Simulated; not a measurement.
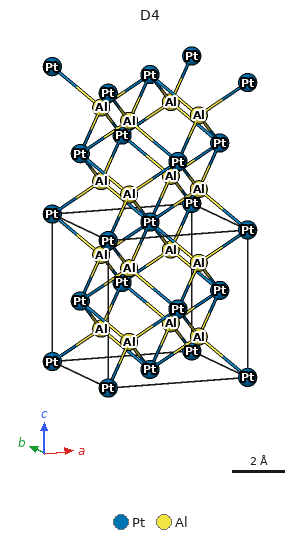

Crystalline Al2Pt (set up in Fm-3m), relaxed (cell and atoms) with several dispersion corrections. The picture shows the result with D4. A ball-and-stick model of the conventional cell (4 times the calculation's cell), repeated 1 × 1 × 2 with one cell outlined, seen slightly off an axis. Lengths and directions refer to the drawn axes.

Computed with an electronic-structure code: PBE, built-in PAW. Set-up: plane-wave cutoff 420 eV; k-point mesh 8 × 8 × 8; occupations fermi-dirac; smearing width 0.05 eV; no spin polarisation; cell and atoms relaxed; force threshold 0.01 eV/Å.

```
dispersion correction  volume (Å³/atom)  a (Å)
                   D4            17.020  5.889
               D3(BJ)                 ?      ?
                 none            17.525  5.947
           D3(BJ)-ATM            17.063  5.894
```

Question: Fill in the missing row.

Answer: With D3(BJ) the volume is the smallest of the series, below D4 (17.020). The calculation gives 16.987 Å³/atom (a = 5.885 Å). In order of volume: D3(BJ) < D4 < D3(BJ)-ATM < none; the spread is 3.2 %.

Whether another phase lies lower wasn't checked.

Cost: 4 timed runs behind this (inputs of 3 atoms) needed 3.5 to 4 s of wall time each, on 2 threads of Arm Neoverse V1. Of these: PBE+D3(BJ) cell relaxation, 3.5 s; PBE cell relaxation, 3.6 s; PBE+D4 cell relaxation, 4 s. The times give a sense of scale, and aren't a controlled comparison. The hosts were shared with other jobs. The program was a development build.
